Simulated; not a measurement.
TlF (slab)

The calculation's input:

```
crystal:
  lattice:
    - [3.9090840725, 0.0, 0.0]
    - [0.0074575072, 3.909076959, 0.0]
    - [0.0, 0.0, 23.2845059107]
  atoms:
    - { symbol: Tl, position: [0.5, 0.5, 0.3221026046] }
    - { symbol: F, position: [0.0, 0.0, 0.3221026046] }
    - { symbol: Tl, position: [0.0, 0.0, 0.4407008682] }
    - { symbol: F, position: [0.5, 0.5, 0.4407008682] }
    - { symbol: Tl, position: [0.5, 0.5, 0.5592991318] }
    - { symbol: F, position: [0.0, 0.0, 0.5592991318] }
    - { symbol: Tl, position: [0.0, 0.0, 0.6778973954] }
    - { symbol: F, position: [0.5, 0.5, 0.6778973954] }
basis:
  ecutwfc: 420
kpoints:
  mp_grid: { grid: [7, 7, 1] }
hamiltonian:
  xc: pbesol
scf:
  occupations: { method: gaussian, width: 0.05 }
output:
  forces: true
  eigenvalues: true
  write_density: true
  write_potential: true
  elf: true
  volumetric_format: npy
relax:
  adjacent_minimum: "off"
  f_tol: 0.02
  max_steps: 60
efield:
  axis: 3
  dipole_correction: true
  ramp_width: 0.04
```

Command:

```sh
dft run input.yaml --threads 2 --pin off --max-ram 4096MiB --backend cpu --events-out ev --progress --plain --runs-dir out
```

The fields are those of the relaxed geometry.

Level of theory: DFT PBEsol, scalar-relativistic, plane waves, PAW.

Core electrons are frozen (PAW), and the valence fields are smoothed inside the atomic spheres.

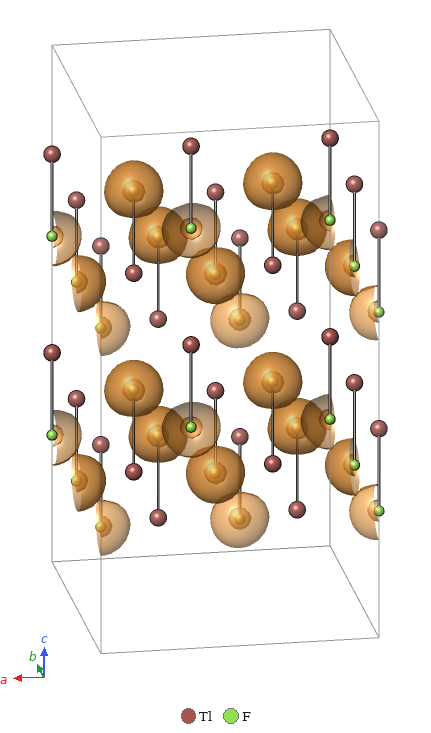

Figure 1. Isosurface of the electron localisation function at 0.7 (orange), seen at an oblique angle. Core shells and regions of very low density are left out. Sticks mark near contacts.

What do the ELF domains correspond to?

Answer. The surface consists of four regions wrapped around F (the valence shell of each), counted in one cell of 8 atoms. Counts are for one cell; the picture repeats the cell along the surface.


Tl–F (2.41 Å): the ELF is about 0.15 at the midpoint (no localised pair shows between them).

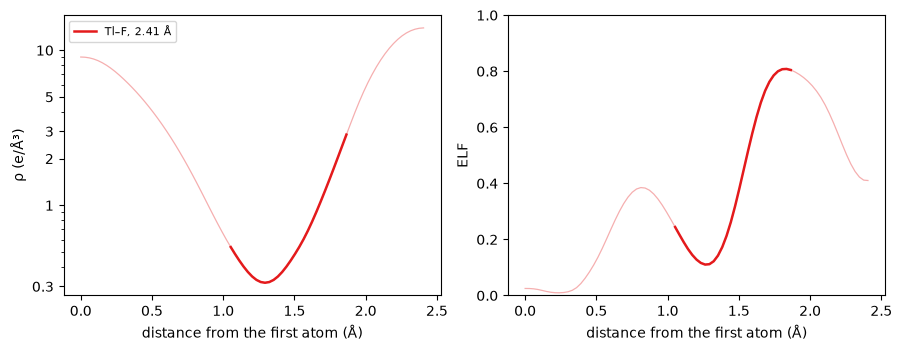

Figure 2. Valence pseudo-density and ELF along straight lines between neighbouring atoms. Thin, pale parts lie inside the atomic spheres.

What can be read from the curves?

Answer. Tl–F (2.41 Å): the density is about 0.35 e/Å³ at the midpoint; the ELF is about 0.15 at the midpoint: no shared electron pair shows on this line.

Does the calculation make it a metal, or give it a gap?

Answer. It is gapped, with a Kohn–Sham gap of 3.1 eV at the computed k-points, an upper bound to the gap of this method.

Time and hardware: the PBEsol relaxation behind this (8 atoms in its input) took 2.1 min (wall time) on 2 threads of Arm Neoverse V1, with a peak memory of 0.63 GiB. The host was shared, so the time is rough. The program was a development build.
